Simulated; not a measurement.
**Energy of Al2Cu along a strain of the cell**

System: Al2Cu (P4/mmm, 3 atoms in the cell).
Method: DFT r2SCAN, scalar-relativistic, plane waves, PAW, no spin polarisation.

The 5 runs differ only in the geometry, by a strain of the cell at fixed fractional positions. Against run 3, the strain is εxx = η and εyy = η. The structure derives from a Materials Project entry.

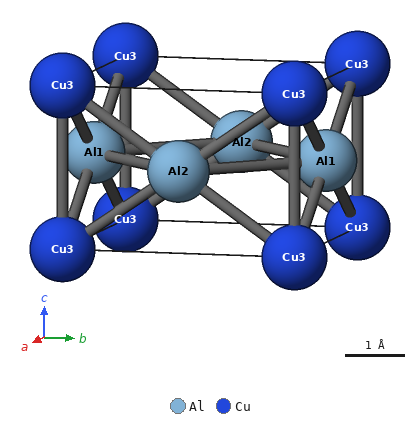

Figure 1. The structure of run 3 (ball-and-stick view of the cell of the calculation, seen slightly off an axis; atoms are numbered from 1 in the order of the input). An atom can appear more than once, as a periodic image.

### Input of run 3
```yaml
crystal:
  lattice:
    - [4.0880282815, 0.0, 0.0]
    - [0.0, 4.0880282815, 0.0]
    - [0.0, 0.0, 2.808555513]
  atoms:
    - { symbol: Al, position: [0.5, 0.0, 0.5] }
    - { symbol: Al, position: [0.0, 0.5, 0.5] }
    - { symbol: Cu, position: [0.0, 0.0, 0.0] }
basis:
  ecutwfc: 500
kpoints:
  mp_grid: { grid: [12, 12, 16] }
hamiltonian:
  xc: r2scan
scf:
  occupations: { method: gaussian, width: 0.15 }
output:
  forces: true
  stress: true
  eigenvalues: true
```

Command:
```bash
dft run input.yaml --threads 2 --pin off --max-ram 5120MiB --backend cpu --events-out ev --progress --plain --runs-dir out
```

Run 4 differs from it as follows:
```diff
-    - [4.0880282815, 0.0, 0.0]
-    - [0.0, 4.0880282815, 0.0]
+    - [4.1493487057, 0.0, 0.0]
+    - [0.0, 4.1493487057, 0.0]
```

### Results, with one run withheld

```csv
run,strain parameter η (%),"free energy per atom, from the lowest run given (meV)",pressure (GPa)
1,−3.0000,31.86,9.24
2,−1.5000,9.54,5.17
3,0.0000,0.00,1.69
4,1.5000,?,?
5,3.0000,12.61,−3.68
```

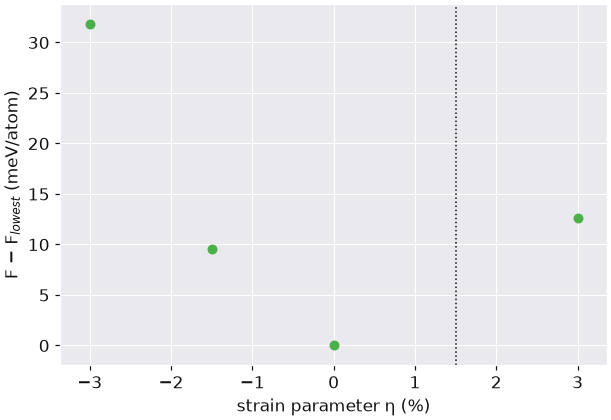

Figure 2. Free energy per atom of the runs given; the dotted line marks run 4.

What should run 4 give?

A quadratic polynomial in the coordinate, fitted to the 4 runs given, misses them by at most 0.48 meV per atom. With x = η + 0.3750, it reads F = 1.1774 − 5.0461 x + 2.5041 x² (meV per atom). At run 4 it gives 0.52 meV per atom, and the run itself gives 1.65. The fit has its minimum at η = 0.6326 %. The fit misses that run by 1.13 meV per atom.

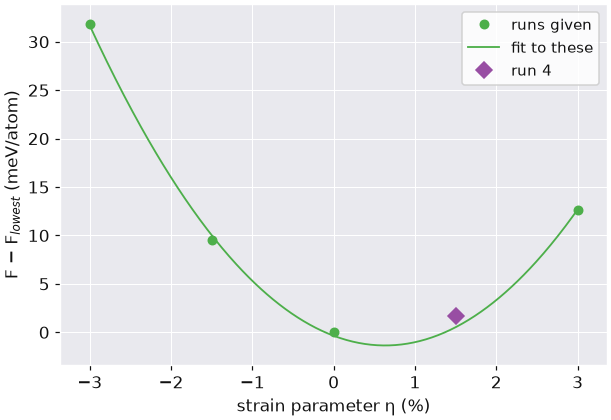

Figure 3. The fit and the withheld run.

### Output, shortened to warnings, some set-up lines, iterations and results (run 4)
```
Basis set: ecut = 500 eV, 1219 PW (Γ), exchange–correlation on 128×128×96 points (64 copies of the dense FFT grid, shifted against one another)
Symmetry: 16 space group operations
k-points: 252 of 2304
Initial density: superposition of atomic densities (neutral atoms: chi_scale 0, normalization atom), corrected by the library's trained network
[...]
SCF iter   1: F=—  HF=-7712.172917 eV  |F-HF|=—  |Δ(HF+E_count)|=         —  Δρ=1.87e-2  dr2=1.13e-1  dr2_τ=9.60e-3  ethr=1.77e-3  ⟨swp⟩=5.2  Hψ=21833  notcnv=0
SCF iter   2: F=—  HF=-7712.194780 eV  |F-HF|=—  |Δ(HF+E_count)|=   2.19e-2  Δρ=1.38e-2  dr2=4.99e-2  dr2_τ=6.27e-4  ethr=4.54e-4  ⟨swp⟩=2.1  Hψ=9282  notcnv=0  defer=66
SCF iter   3: F=—  HF=-7712.179087 eV  |F-HF|=—  |Δ(HF+E_count)|=   1.57e-2  Δρ=3.85e-3  dr2=7.29e-3  dr2_τ=2.83e-5  ethr=2.00e-4  ⟨swp⟩=2.0  Hψ=7091  notcnv=0  defer=66
SCF iter   4: F=—  HF=-7712.177527 eV  |F-HF|=—  |Δ(HF+E_count)|=   1.56e-3  Δρ=9.56e-4  dr2=3.83e-4  dr2_τ=4.43e-6  ethr=2.92e-5  ⟨swp⟩=1.4  Hψ=6241  notcnv=0  defer=64
SCF iter   5: F=—  HF=-7712.177551 eV  |F-HF|=—  |Δ(HF+E_count)|=   2.35e-5  Δρ=4.90e-4  dr2=1.11e-4  dr2_τ=6.48e-7  ethr=1.53e-6  ⟨swp⟩=2.1  Hψ=6063  notcnv=0  defer=64
SCF iter   6: F=—  HF=-7712.177527 eV  |F-HF|=—  |Δ(HF+E_count)|=   2.36e-5  Δρ=1.70e-4  dr2=1.27e-5  dr2_τ=4.83e-8  ethr=4.43e-7  ⟨swp⟩=2.3  Hψ=6382  notcnv=0  defer=64
SCF iter   7: F=—  HF=-7712.177526 eV  |F-HF|=—  |Δ(HF+E_count)|=   1.18e-6  Δρ=6.17e-5  dr2=1.52e-6  dr2_τ=3.31e-9  ethr=5.08e-8  ⟨swp⟩=1.7  Hψ=4959  notcnv=0  defer=64
SCF iter   8: F=-7712.177526 eV  HF=-7712.177526 eV  |F-HF|=1.30e-8  |Δ(HF+E_count)|=   4.15e-8  Δρ=1.13e-5  dr2=7.65e-8  dr2_τ=1.58e-10  ethr=4.00e-10  ⟨swp⟩=4.3  Hψ=18228  …
SCF 1 converged in 8 iterations: F = -7712.177526 eV  dr2 = 7.65e-8
SCF converged after 8 iterations
Free energy (F): -7712.177526 eV
Harris-Foulkes:  -7712.177526 eV  (|F-HF|=1.30e-8)
Internal energy: -7712.168426 eV  (E = F + TS)
E sigma→0 (E₀):  -7712.172976 eV
Entropy (-TS):   -0.009100 eV (-3.033 meV/atom)
Fermi energy:    9.403441 eV
--- Per-component energies (eV) ---
  E_band       = -522.890512
  E_kinetic    = 345.343397
  E_local      = -6220.625196  (includes V_loc(G=0)·N_el)
  E_nonlocal   = 408.620948
  E_hartree    = 2804.451387
  E_xc         = -157.724543
  E_vxc        = -188.371408  (∫ρ·V_xc dr)
  E_paw        = -2619.356130  (= ΣΔE_a)
  E_vpaw       = -488.746543  (= ΣTr[D̂ρ^β])
  E_aug_tail   = 0.000142  (compensation charges beyond the density's cutoff)
  E_vtau       = 11.963512  (kinetic-family band-sum trace: ∫τ·v_τ [+ j·A + Jᵃ·Aᵃ] dr)
  E_ewald      = -2272.457107
  E_core_change = -0.421324  (= ΣΔE_core)
  E_smearing   = -0.009100  (= −TS)
  E_closure    = 0.000000  (closes the sum)
  Σ components = -7712.177526   (vs F -7712.177526, Δ=0.00e0)
--- Forces (eV/Å), atoms counted from 1 ---
  atom   1  Al    -0.00000000     0.00000000     0.00000000
  atom   2  Al     0.00000000    -0.00000000     0.00000000
  atom   3  Cu    -0.00000000     0.00000000     0.00000000
  max |Σ_I F_I| component: 1.58e-30 eV/Å
--- Stress (GPa, compression-positive) ---
       -2.226702       0.000000       0.000000
        0.000000      -2.226702       0.000000
        0.000000       0.000000       0.727778
  P = ⅓ Tr σ = -1.2419 GPa (-12.419 kbar)
```

Run times: 5 timed runs behind this (r2SCAN single point; inputs of 3 atoms) took 3.5 to 4.1 s of wall time each (median 3.8 s), on 2 threads of AMD EPYC 9R45 (Zen 5). The hosts were shared, and the program was a development build.
